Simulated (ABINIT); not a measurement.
## Run report: C, optical-spectrum calculation (part 2 of 2)

C (Fd-3m, 2 atoms in the cell); Kohn-Sham DFT of a periodic cell, LDA, PseudoDojo NC SR LDA v0.4.1 standard, no spin polarisation (ABINIT 10.8.3); cutoff 1006.82 eV, 8×8×8 k-mesh, fixed occupations. The structure derives from an entry of the Crystallography Open Database.

Geometry of the input (Å; fractional positions):
```
0.0000  1.7690  1.7690
1.7690  0.0000  1.7690
1.7690  1.7690  0.0000
C  0.7500  0.7500  0.7500
C  0.5000  0.5000  0.5000
```

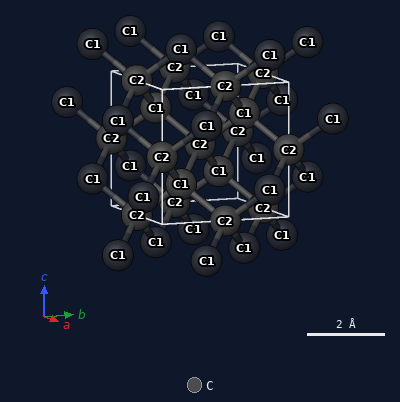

The structure as given in the input (ball-and-stick view of the cell 4 times as large as that of the calculation, set on its symmetry axes, seen slightly off an axis; neighbours outside the cell are drawn fainter; atoms are numbered from 1 in the order of the input).

The program's output, continued:
```
--- !ResultsGS
iteration_state: {dtset: 1, }
comment   : Summary of ground state results
lattice_vectors:
- [  0.0000000,   3.3429654,   3.3429654, ]
- [  3.3429654,   0.0000000,   3.3429654, ]
- [  3.3429654,   3.3429654,   0.0000000, ]
lattice_lengths: [   4.72767,    4.72767,    4.72767, ]
lattice_angles: [ 60.000,  60.000,  60.000, ] # degrees, (23, 13, 12)
lattice_volume:   7.4718068E+01
convergence: {deltae: -2.718E-13, res2:  3.180E-13, residm:  5.976E-13, diffor: null, }
etotal    :  -1.20641397E+01
entropy   :   0.00000000E+00
fermie    :   3.75149344E-01
cartesian_stress_tensor: # hartree/bohr^3
- [ -2.29641091E-06,   0.00000000E+00,   0.00000000E+00, ]
- [  0.00000000E+00,  -2.29641091E-06,   0.00000000E+00, ]
- [  0.00000000E+00,   0.00000000E+00,  -2.29641091E-06, ]
pressure_GPa:   6.7563E-02
xred      :
- [  7.5000E-01,   7.5000E-01,   7.5000E-01,  C]
- [  5.0000E-01,   5.0000E-01,   5.0000E-01,  C]
cartesian_forces: # hartree/bohr
- [ -0.00000000E+00,  -0.00000000E+00,  -0.00000000E+00, ]
- [ -0.00000000E+00,  -0.00000000E+00,  -0.00000000E+00, ]
force_length_stats: {min:   0.00000000E+00, max:   0.00000000E+00, mean:   0.00000000E+00, }
...

 Integrated electronic density in atomic spheres:
 ------------------------------------------------
 Atom  Sphere_radius  Integrated_density
    1        2.00000          4.78163213
    2        2.00000          4.74258503
================================================================================

 ----iterations are completed or convergence reached----

 Mean square residual over all n,k,spin=   58.422E-16; max=  59.763E-14
 reduced coordinates (array xred) for    2 atoms
       0.750000000000      0.750000000000      0.750000000000
       0.500000000000      0.500000000000      0.500000000000
 rms dE/dt=  0.0000E+00; max dE/dt=  0.0000E+00; dE/dt below (all hartree)
    1       0.000000000000      0.000000000000      0.000000000000
    2       0.000000000000      0.000000000000      0.000000000000

 cartesian coordinates (angstrom) at end:
    1      2.65353165000363     2.65353165000363     2.65353165000363
    2      1.76902110000242     1.76902110000242     1.76902110000242

 cartesian forces (hartree/bohr) at end:
    1     -0.00000000000000    -0.00000000000000    -0.00000000000000
    2     -0.00000000000000    -0.00000000000000    -0.00000000000000
 frms,max,avg= 0.0000000E+00 0.0000000E+00   0.000E+00  0.000E+00  0.000E+00 h/b

 cartesian forces (eV/Angstrom) at end:
    1     -0.00000000000000    -0.00000000000000    -0.00000000000000
    2     -0.00000000000000    -0.00000000000000    -0.00000000000000
 frms,max,avg= 0.0000000E+00 0.0000000E+00   0.000E+00  0.000E+00  0.000E+00 e/A
 length scales=  4.727666992931  4.727666992931  4.727666992931 bohr
              =  2.501773631700  2.501773631700  2.501773631700 angstroms
 Fermi (or HOMO) energy (hartree) =   0.37515   Average Vxc (hartree)=  -0.50862
 Eigenvalues (hartree) for nkpt=  60  k points:
 kpt#   1, nband=  4, wtk=  0.01172, kpt= -0.0625 -0.1250  0.0000 (reduced coord)
  -0.39955    0.31335    0.34014    0.36250
 prteigrs : prtvol=0 or 1, do not print more k-points.

--- !EnergyTerms
iteration_state     : {dtset: 1, }
comment             : Components of total free energy in Hartree
kinetic             :  8.60304699720064E+00
hartree             :  9.44665274718038E-01
xc                  : -4.35376103013677E+00
Ewald energy        : -1.28910650653469E+01
psp_core            :  9.31722164873837E-01
local_psp           : -4.63120076887570E+00
non_local_psp       : -6.67547279614498E-01
total_energy        : -1.20641397071814E+01
total_energy_eV     : -3.28281965297589E+02
band_energy         :  3.90458502678951E-01
...

 Cartesian components of stress tensor (hartree/bohr^3)
  sigma(1 1)= -2.29641091E-06  sigma(3 2)=  0.00000000E+00
  sigma(2 2)= -2.29641091E-06  sigma(3 1)=  0.00000000E+00
  sigma(3 3)= -2.29641091E-06  sigma(2 1)=  0.00000000E+00

-Cartesian components of stress tensor (GPa)         [Pressure=  6.7563E-02 GPa]
- sigma(1 1)= -6.75627416E-02  sigma(3 2)=  0.00000000E+00
- sigma(2 2)= -6.75627416E-02  sigma(3 1)=  0.00000000E+00
- sigma(3 3)= -6.75627416E-02  sigma(2 1)=  0.00000000E+00

================================================================================
== DATASET  2 ==================================================================

--- !DatasetInfo
iteration_state: {dtset: 2, }
dimensions: {natom: 2, nkpt: 60, mband: 20, nsppol: 1, nspinor: 1, nspden: 1, mpw: 821, }
cutoff_energies: {ecut:  37.0, pawecutdg:  -1.0, }
electrons: {nelect:   8.00000000E+00, charge:   0.00000000E+00, occopt:   1.00000000E+00, tsmear:   1.00000000E-02, }
meta: {optdriver: 0, ionmov: 0, optcell: 0, iscf: -2, paral_kgb: 0, }
...

 mkfilename : getden/=0, take file _DEN from output of DATASET   1.

 Exchange-correlation functional for the present dataset will be:
  LDA: Perdew-Wang 92 LSD fit to Ceperley-Alder data - ixc=7
  J.P.Perdew and Y.Wang, PRB 45, 13244 (1992)

 Real(R)+Recip(G) space primitive vectors, cartesian coordinates (Bohr,Bohr^-1):
 R(1)=  0.0000000  3.3429654  3.3429654  G(1)= -0.1495678  0.1495678  0.1495678
 R(2)=  3.3429654  0.0000000  3.3429654  G(2)=  0.1495678 -0.1495678  0.1495678
 R(3)=  3.3429654  3.3429654  0.0000000  G(3)=  0.1495678  0.1495678 -0.1495678
 Unit cell volume ucvol=  7.4718068E+01 bohr^3
 Angles (23,13,12)=  6.00000000E+01  6.00000000E+01  6.00000000E+01 degrees

 getcut: wavevector=  0.0000  0.0000  0.0000  ngfft=  27  27  27
         ecut(hartree)=     37.000   => boxcut(ratio)=   2.01142
--------------------------------------------------------------------------------

================================================================================
 Non-SCF case, kpt    1 ( -0.06250 -0.12500  0.00000), residuals and eigenvalues=
  1.29E-13  1.05E-13  1.74E-13  4.99E-13  1.10E-13  7.22E-14  6.44E-13  2.49E-13
  4.95E-13  9.48E-14  9.78E-14  7.87E-14  1.33E-13  4.58E-13  8.08E-13  1.78E-13
  9.08E-13  3.71E-13  8.32E-06  8.55E-06
 -3.9955E-01  3.1335E-01  3.4014E-01  3.6250E-01  5.9141E-01  6.4193E-01
  6.4453E-01  9.0293E-01  1.1149E+00  1.2033E+00  1.3360E+00  1.3975E+00
  1.5026E+00  1.5852E+00  1.7866E+00  2.0876E+00  2.0903E+00  2.1151E+00
  2.7660E+00  2.8087E+00
 prteigrs : prtvol=0 or 1, do not print more k-points.

--- !ResultsGS
iteration_state: {dtset: 2, }
comment   : Summary of ground state results
lattice_vectors:
- [  0.0000000,   3.3429654,   3.3429654, ]
- [  3.3429654,   0.0000000,   3.3429654, ]
- [  3.3429654,   3.3429654,   0.0000000, ]
lattice_lengths: [   4.72767,    4.72767,    4.72767, ]
lattice_angles: [ 60.000,  60.000,  60.000, ] # degrees, (23, 13, 12)
lattice_volume:   7.4718068E+01
convergence: {deltae:  0.000E+00, res2:  0.000E+00, residm:  9.970E-13, diffor:  0.000E+00, }
etotal    :  -1.20641397E+01
entropy   :   0.00000000E+00
fermie    :   3.75149344E-01
cartesian_stress_tensor: null
pressure_GPa: null
xred      :
- [  7.5000E-01,   7.5000E-01,   7.5000E-01,  C]
- [  5.0000E-01,   5.0000E-01,   5.0000E-01,  C]
cartesian_forces: null
force_length_stats: {min: null, max: null, mean: null, }
...

 Integrated electronic density in atomic spheres:
 ------------------------------------------------
 Atom  Sphere_radius  Integrated_density
    1        2.00000          4.78163213
    2        2.00000          4.74258503
================================================================================

 ----iterations are completed or convergence reached----

 Mean square residual over all n,k,spin=   38.240E-14; max=  99.695E-14
 reduced coordinates (array xred) for    2 atoms
       0.750000000000      0.750000000000      0.750000000000
       0.500000000000      0.500000000000      0.500000000000

 cartesian coordinates (angstrom) at end:
    1      2.65353165000363     2.65353165000363     2.65353165000363
    2      1.76902110000242     1.76902110000242     1.76902110000242
 length scales=  4.727666992931  4.727666992931  4.727666992931 bohr
              =  2.501773631700  2.501773631700  2.501773631700 angstroms
 Eigenvalues (hartree) for nkpt=  60  k points:
 kpt#   1, nband= 20, wtk=  0.01172, kpt= -0.0625 -0.1250  0.0000 (reduced coord)
  -0.39955    0.31335    0.34014    0.36250    0.59141    0.64193    0.64453    0.90293
   1.11485    1.20327    1.33601    1.39748    1.50263    1.58522    1.78657    2.08761
   2.09025    2.11509    2.76600    2.80867
 prteigrs : prtvol=0 or 1, do not print more k-points.

================================================================================
== DATASET  3 ==================================================================

--- !DatasetInfo
iteration_state: {dtset: 3, }
dimensions: {natom: 2, nkpt: 60, mband: 16, nsppol: 1, nspinor: 1, nspden: 1, mpw: 821, }
cutoff_energies: {ecut:  37.0, pawecutdg:  -1.0, }
electrons: {nelect:   8.00000000E+00, charge:   0.00000000E+00, occopt:   1.00000000E+00, tsmear:   1.00000000E-02, }
meta: {optdriver: 8, wfk_task: 7, }
...

 mkfilename : getwfk/=0, take file _WFK from output of DATASET   2.

 Exchange-correlation functional for the present dataset will be:
  LDA: Perdew-Wang 92 LSD fit to Ceperley-Alder data - ixc=7
  J.P.Perdew and Y.Wang, PRB 45, 13244 (1992)

--------------------------------------------------------------------------------

 Computation of velocity matrix elements (DDK)

 Parameters extracted from the Abinit header:
    ecut:     37.0
    nkpt:    2048
    mband:   20
    nsppol:  1
    nspinor: 1
    useylm:  0
    inclvkb: 2
    bmin: 1, bmax: 20
    Computing diagonal and off-diagonal matrix elements
    Between band index bmin: 1, bmax: 20

== END DATASET(S) ==============================================================
================================================================================

 -outvars: echo values of variables after computation  --------
            acell      4.7276669929E+00  4.7276669929E+00  4.7276669929E+00 Bohr
           etotal1    -1.2064139707E+01
           etotal3     0.0000000000E+00
            fcart1    -0.0000000000E+00 -0.0000000000E+00 -0.0000000000E+00
                      -0.0000000000E+00 -0.0000000000E+00 -0.0000000000E+00
            fcart3     0.0000000000E+00  0.0000000000E+00  0.0000000000E+00
                       0.0000000000E+00  0.0000000000E+00  0.0000000000E+00
            rprim      0.0000000000E+00  7.0710678120E-01  7.0710678120E-01
                       7.0710678120E-01  0.0000000000E+00  7.0710678120E-01
                       7.0710678120E-01  7.0710678120E-01  0.0000000000E+00
           strten1    -2.2964109122E-06 -2.2964109122E-06 -2.2964109122E-06
                       0.0000000000E+00  0.0000000000E+00  0.0000000000E+00
           strten3     0.0000000000E+00  0.0000000000E+00  0.0000000000E+00
                       0.0000000000E+00  0.0000000000E+00  0.0000000000E+00
           xangst      2.6535316500E+00  2.6535316500E+00  2.6535316500E+00
                       1.7690211000E+00  1.7690211000E+00  1.7690211000E+00
             xred      7.5000000000E-01  7.5000000000E-01  7.5000000000E-01
                       5.0000000000E-01  5.0000000000E-01  5.0000000000E-01
 Calculation completed.
```

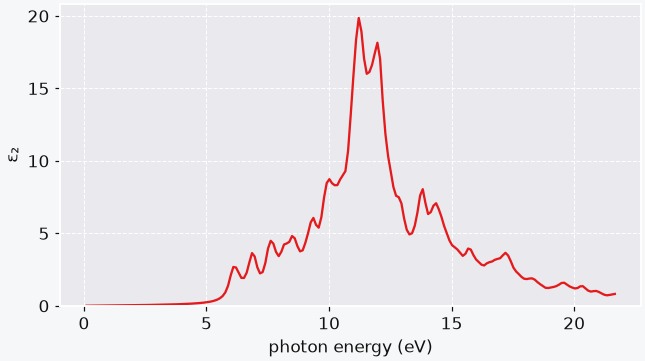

Imaginary part of the dielectric function (first component that the program prints). The highest peak, 19.9, lies at 11.21 eV.

Key numbers:

| quantity | value |
| --- | --- |
| outcome | converged |
| space group (tolerance 0.01 Å) | Fd-3m (227) |
| electrons treated | 8 |
| free energy | −328.2820 eV |
| Fermi energy | 10.208 eV |
| pressure | 0.07 GPa |
| largest force (length of the vector) | under 0.001 eV/Å |
| hardware | 1 thread of Arm Neoverse V2, 24 GiB of memory available, shared host |

Also noted for this run: FFT mesh is not compatible with symmetries. Wavefunction symmetrization might be affected by large errors!.
